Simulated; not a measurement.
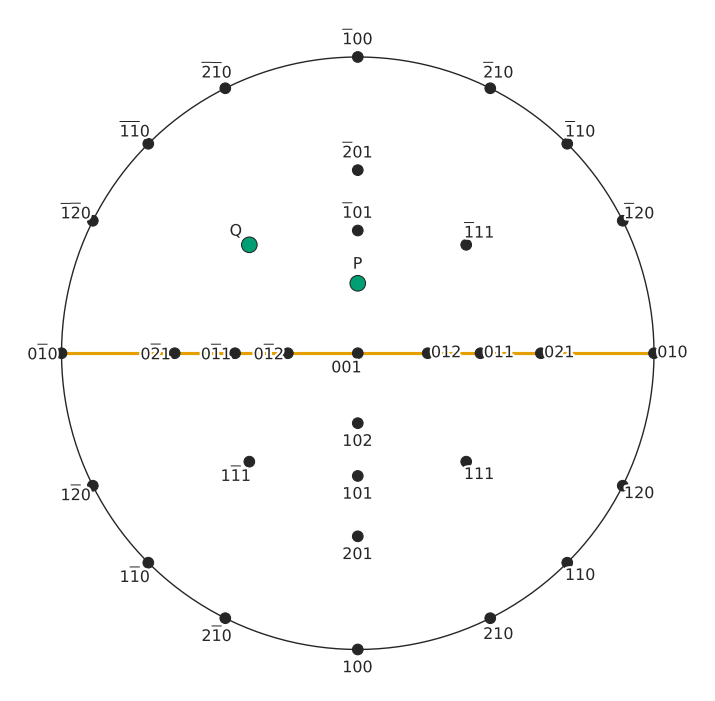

Crystal: AlV4S8, the input geometry of an electronic-structure calculation (not necessarily at equilibrium). Stereographic projection of plane normals (upper hemisphere) centred on (0 0 1). The drawing is computed from the coordinates (standard cell, symmetry found to 0.002 Å).

a = 9.717 Å, b = 9.717 Å, c = 9.717 Å, α = 90.00°, β = 90.00°, γ = 90.00°.

### Index the poles marked P, Q.

P is (−1 0 2), 26.6° from the centre; Q is (−1 −1 1), 54.7° from the centre.

### Which zone does the coloured great circle trace?

The zone [1 0 0]: its poles satisfy h = 0.

### What is the angle between the normals of (0 1 1) and (0 1 0), and what are their d_hkl = 1/|g|?

45.0°; d = 6.871 Å and 9.717 Å.

Cost: the run behind this (3 SCF iterations) needed 62 s of wall time on 4 threads of Intel Xeon Platinum 8375C (Ice Lake). Shared host; development build.
